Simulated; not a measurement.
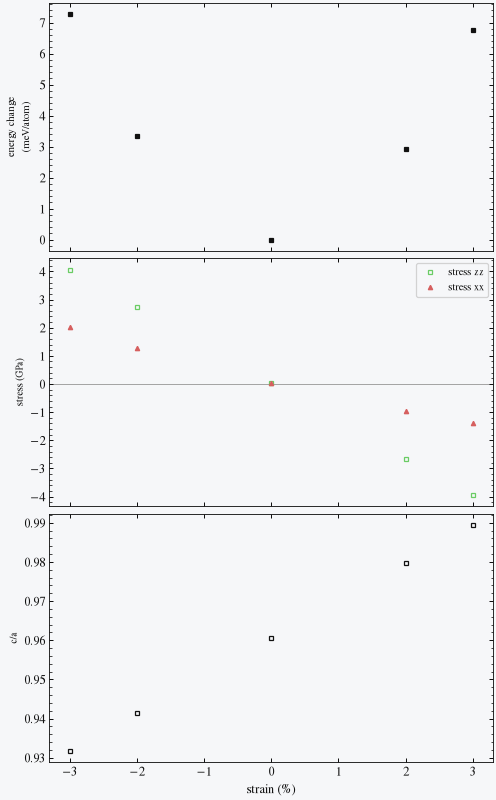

The plot gives the computed energy change, stress zz, c/a and stress xx against strain for YSi₂, space group P6/mmm (No. 191).

Cell as given: a = 4.062 Å, b = 4.062 Å, c = 3.902 Å, α = 90.00°, β = 90.00°, γ = 120.00°; 3 atoms.

How it was computed, with an electronic-structure code: energy, stress and cell of a relaxed crystal along a series of strains, atoms and what the cell freedom names relaxed within the symmetry; stress is positive in compression; plane waves with PAW datasets, Γ-centred k mesh; energies extrapolated to zero smearing. Level: PBEsol, no spin polarisation.

wave cutoff 420 eV; k mesh 12×12×14; occupations Gaussian; smearing width 0.1 eV; strain kind stretch along c with a and b held; cell freedom cell held, only c stretched.

The stress yy equals the stress xx.

The points at strain −1 % and 1 % are left out of the plot. What values does the calculation give there?

```
strain (%)  energy change (meV/atom)  stress zz (GPa)     c/a  stress xx (GPa)
        -1                      0.91             1.40  0.9510             0.60
         1                      0.67            -1.30  0.9702            -0.50
```

Timing: 7 timed runs behind this (PBEsol single point; inputs of 3 atoms) took 5.1 to 6.7 s of wall time each (median 5.1 s), on one thread of Arm Neoverse V2. Launch command: `dft run input.yaml --threads 1 --pin off --max-ram 2560MiB --backend cpu --events-out ev --progress --plain --runs-dir out`. The hosts were shared, and the program was a development build.
